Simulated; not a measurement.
# RhH: 7 runs along one coordinate

System: RhH (Fm-3m, 2 atoms in the cell).
Method: Kohn-Sham DFT of a periodic cell, PBE, all-electron LAPW, scalar-relativistic, no spin polarisation.

The 7 runs differ only in the geometry, by an even scaling of the cell at fixed fractional positions. The structure derives from a Materials Project entry.

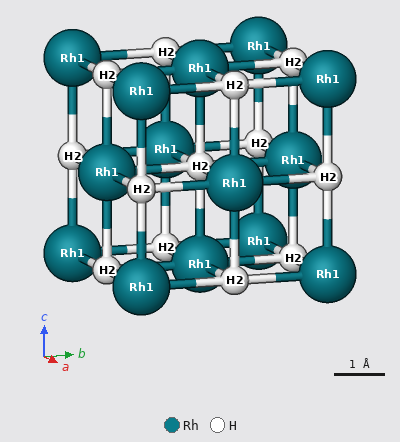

Figure 1. The structure of run 4 (ball-and-stick view of the cell 4 times as large as that of the calculation, set on its symmetry axes, seen slightly off an axis; atoms are numbered from 1 in the order of the input).

### Input of run 4
```yaml
crystal:
  lattice:
    - [0.0, 2.0124788818, 2.0124788818]
    - [2.0124788818, 0.0, 2.0124788818]
    - [2.0124788818, 2.0124788818, 0.0]
  atoms:
    - { symbol: Rh, position: [0.0, 0.0, 0.0] }
    - { symbol: H, position: [0.5, 0.5, 0.5] }
kpoints:
  mp_grid: { grid: [11, 11, 11] }
scf:
  occupations: { method: fermi_dirac, width: 0.05 }
hamiltonian:
  xc: pbe
  pseudopotentials: { kind: all_electron, lapw: { basis_error: 0.0005 } }
output:
  forces: true
  stress: true
  eigenvalues: true
```

Command:
```bash
dft run input.yaml --threads 1 --pin off --max-ram 3072MiB --backend cpu --events-out ev --progress --plain --runs-dir out
```

Run 3 differs from it as follows:
```diff
-    - [0.0, 2.0124788818, 2.0124788818]
-    - [2.0124788818, 0.0, 2.0124788818]
-    - [2.0124788818, 2.0124788818, 0.0]
+    - [0.0, 1.9989719052, 1.9989719052]
+    - [1.9989719052, 0.0, 1.9989719052]
+    - [1.9989719052, 1.9989719052, 0.0]
```

### Results, with one run withheld

| run | volume per atom (Å³) | free energy per atom, from the lowest run given (meV) | pressure (GPa) |
| --- | --- | --- | --- |
| 1 | 7.662 | 32.19 | 19.68 |
| 2 | 7.825 | 15.51 | 13.24 |
| 3 | 7.988 | ? | ? |
| 4 | 8.151 | 0.05 | 2.37 |
| 5 | 8.314 | 0.00 | −2.19 |
| 6 | 8.477 | 4.33 | −6.25 |
| 7 | 8.640 | 12.57 | −9.87 |

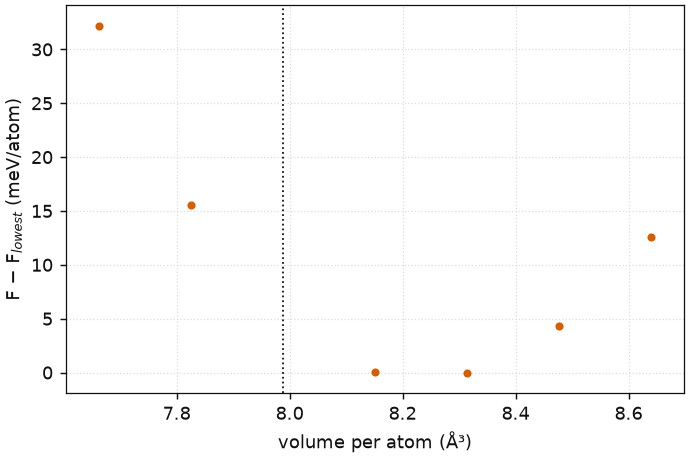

Figure 2. Free energy per atom of the runs given; the dotted line marks run 3.

Estimate the energy of run 3 from the others.

A cubic polynomial in V^(−2/3) (the Birch–Murnaghan form), fitted to the 6 runs given, misses them by under 0.01 meV per atom. With x = V^(−2/3) − 0.24660 Å⁻², it reads F = −0.15053 + 599.42 x + 2.2263e+05 x² + 3.6086e+05 x³ (meV per atom). At run 3 it gives 5.02 meV per atom, and the run itself gives 5.02. The slope of the fit gives a pressure −dF/dV of 7.49 GPa there, and the run prints 7.49 GPa. The fit has its minimum at 8.234 Å³ per atom, where V d²F/dV² gives 230 GPa: the bulk modulus at this level, since symmetry fixes the shape and the positions.

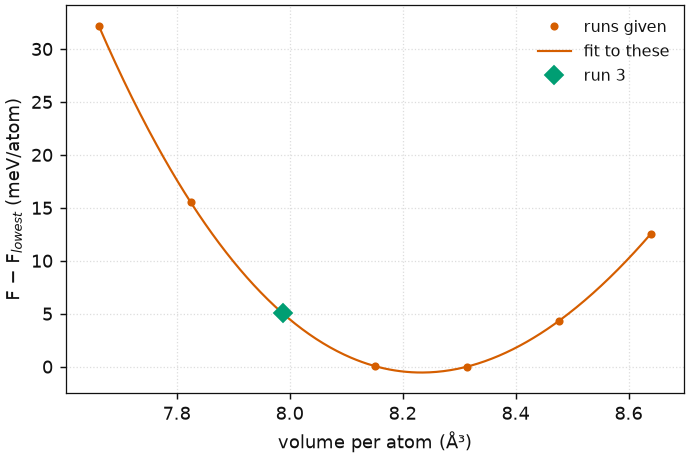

Figure 3. The fit and the withheld run.

### Output, shortened to warnings, some set-up lines, iterations and results (run 3)
```
Basis set: ecut = 309.72863965465 eV, 181 PW (Γ), exchange–correlation at level 2
Symmetry: 48 space group operations
k-points: 56 of 1331
Initial density: superposition of atomic densities (chi_scale 0.1, normalization cell, long waves kept (reshape's long-wave potential 0.00 eV rms))
[...]
SCF iter   1: F=—  HF=-130203.551354 eV  |F-HF|=—  |Δ(HF+E_count)|=         —  Δρ=5.23e-2  dr2=3.75e-1  ethr=1.34e-3  ⟨swp⟩=2.1  Hψ=6644  notcnv=0
SCF iter   2: F=—  HF=-130203.111399 eV  |F-HF|=—  |Δ(HF+E_count)|=   4.40e-1  Δρ=8.97e-3  dr2=1.51e-2  ethr=5.39e-5  ⟨swp⟩=2.0  Hψ=5279  notcnv=0
SCF iter   3: F=—  HF=-130203.064625 eV  |F-HF|=—  |Δ(HF+E_count)|=   4.68e-2  Δρ=7.36e-3  dr2=8.86e-3  ethr=5.39e-5  ⟨swp⟩=2.0  Hψ=2970  notcnv=0
SCF iter   4: F=—  HF=-130203.062403 eV  |F-HF|=—  |Δ(HF+E_count)|=   2.22e-3  Δρ=9.26e-4  dr2=9.18e-5  ethr=3.17e-5  ⟨swp⟩=3.0  Hψ=2936  notcnv=0
SCF iter   5: F=—  HF=-130203.062428 eV  |F-HF|=—  |Δ(HF+E_count)|=   2.49e-5  Δρ=7.45e-5  dr2=4.79e-7  ethr=3.28e-7  ⟨swp⟩=3.0  Hψ=2886  notcnv=0
SCF iter   6: F=-130203.062427 eV  HF=-130203.062427 eV  |F-HF|=1.38e-8  |Δ(HF+E_count)|=   4.75e-7  Δρ=1.10e-5  dr2=9.21e-9  ethr=1.71e-9  ⟨swp⟩=2.6  Hψ=2881  notcnv=0
SCF 1 converged in 6 iterations: F = -130203.062427 eV  dr2 = 9.21e-9
SCF converged after 6 iterations
Free energy (F): -130203.062427 eV
Harris-Foulkes:  -130203.062427 eV  (|F-HF|=1.38e-8)
Internal energy: -130203.043994 eV  (E = F + TS)
E sigma→0 (E₀):  -130203.053211 eV
Entropy (-TS):   -0.018433 eV (-9.217 meV/atom)
Fermi energy:    22.108201 eV
--- Per-component energies (eV) ---
  E_band       = -2818.299107
  E_kinetic    = 135636.430755
  E_xc         = -3791.391880
  E_electrostatic = -262048.082869  (all electrons and nuclei)
  E_smearing   = -0.018433  (= −TS)
  E_closure    = 0.000000  (closes the sum)
  E_atoms      = -130192.514833  (free atoms, spherical and without spin; not in F)
  Σ components = -130203.062427   (vs F -130203.062427, Δ=0.00e0)
  Basis errors (estimates in eV, not in F): energy 1.5e-4 per atom: plane waves 1.4e-4 (7.7e-5 summed), levels above the bands 6.3e-124, relativity 1.7e-8, radial functions 5.9e-6, core shells 5.6e-7; eigenvalues (radial functions only) 4.0e-6; not estimated: angular momenta, meshes, grids; target …
--- Forces (eV/Å), atoms counted from 1 ---
  atom   1  Rh     0.00000000    -0.00000000     0.00000000
  atom   2  H      0.00000000     0.00000000    -0.00000000
  max |Σ_I F_I| component: 2.05e-31 eV/Å
--- Stress (GPa, compression-positive) ---
        7.491900      -0.000000       0.000000
       -0.000000       7.491900       0.000000
        0.000000       0.000000       7.491900
  P = ⅓ Tr σ = 7.4919 GPa (74.919 kbar)
```

Time and hardware: 7 timed runs behind this (PBE single point; inputs of 2 atoms) took 3.6 to 6.1 s of wall time each (median 3.8 s), on one thread of Intel Xeon 6975P-C (Granite Rapids). The hosts were shared, so the times are rough. The program was a development build.
